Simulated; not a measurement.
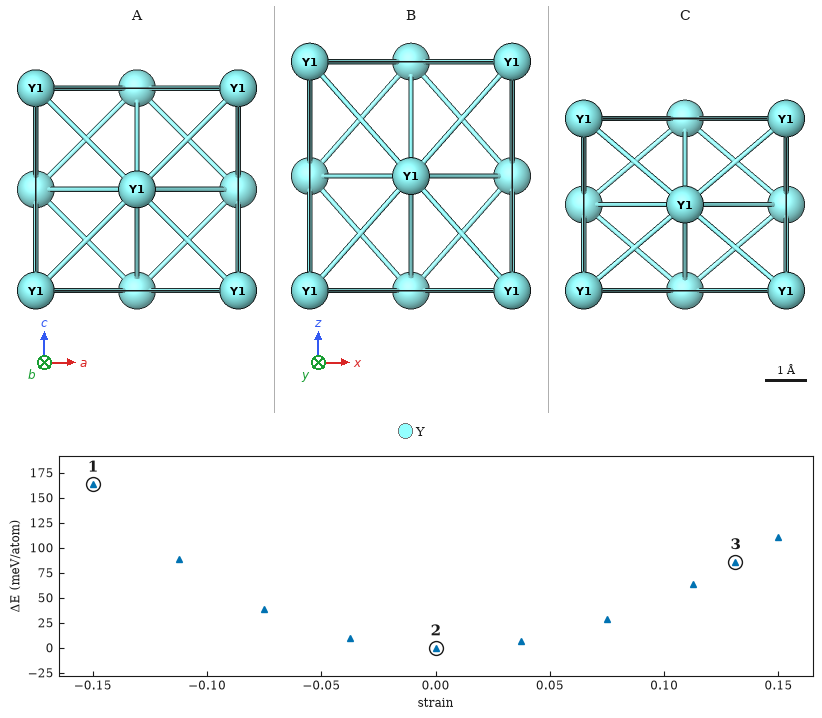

Crystalline Y (Fm-3m): the cell is strained along z alone, with the atoms kept at their fractional coordinates. x, y and z are the Cartesian axes of the input. The frames are shuffled; the numbered points of the plot belong to them. The picture is a ball-and-stick view of the conventional cell (4 times the calculation's cell), seen along the b axis. Lengths and directions refer to the drawn axes.

Level of theory: DFT PBEsol, scalar-relativistic, plane waves, PAW. (plane-wave cutoff 420 eV; k-point mesh 16 × 16 × 16; occupations gaussian; smearing width 0.15 eV; no spin polarisation). Energies (free energies at the smearing named) are counted from the cell as listed in its source, which wasn't relaxed.

Question: Which frame belongs to which numbered point?

Answer: Point 1 is frame C (the strain −0.15, 163.7 meV/atom); 2 is frame A (the strain 0.00, 0.0 meV/atom); 3 is frame B (the strain 0.1312, 86.1 meV/atom). Of the computed points the lowest is at the strain 0.00, 0.0 meV/atom. The distortion takes the space group from Fm-3m to I4/mmm. At the strain −0.15 the cell of the drawing goes c 4.970 → 4.224 Å.

Cost: 10 of the runs behind this (PBEsol single point) took 2.4 to 7.8 s of wall time each (median 5.9 s), on one thread of Arm Neoverse V1. Launch command: `dft run input.yaml --threads 1 --pin off --max-ram 2560MiB --backend cpu --events-out ev --progress --plain --runs-dir out`. The hosts were shared with other jobs. The program was a development build.
